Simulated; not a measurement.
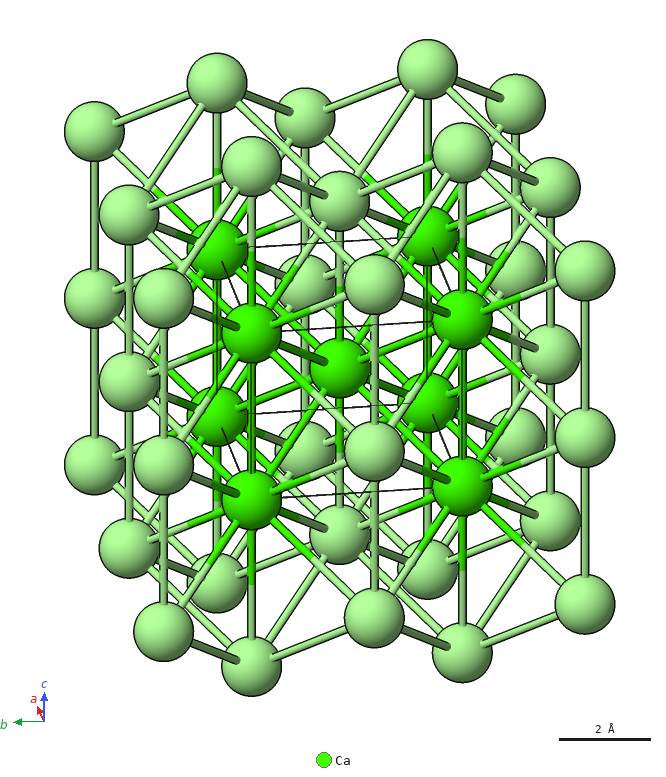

View from a general direction, drawn as a ball-and-stick model. The wireframe shows the conventional unit cell. Atoms of adjacent cells appear where they bond to atoms in the box, in fainter colours. Cell: a = 4.729 Å, b = 4.729 Å, c = 4.020 Å, α = 90.00°, β = 90.00°, γ = 90.00°.

The element is calcium. Symmetry: I4/mmm (No. 139), body-centred tetragonal lattice. The cell holds two atoms. Ca is linked to ten Ca at about 3.9 to 4.0 Å. The bonds build a three-dimensional framework.

The structure comes from a measured structure from the Crystallography Open Database. The cell was then strained or its atoms displaced on purpose. It was the input of a calculation with the program.

Cost: a run of the PBEsol single point behind this took 11 s (wall time) on one thread of Arm Neoverse V1, with a peak memory of 0.4 GiB. The host was shared, so the time is rough. The program was a development build.
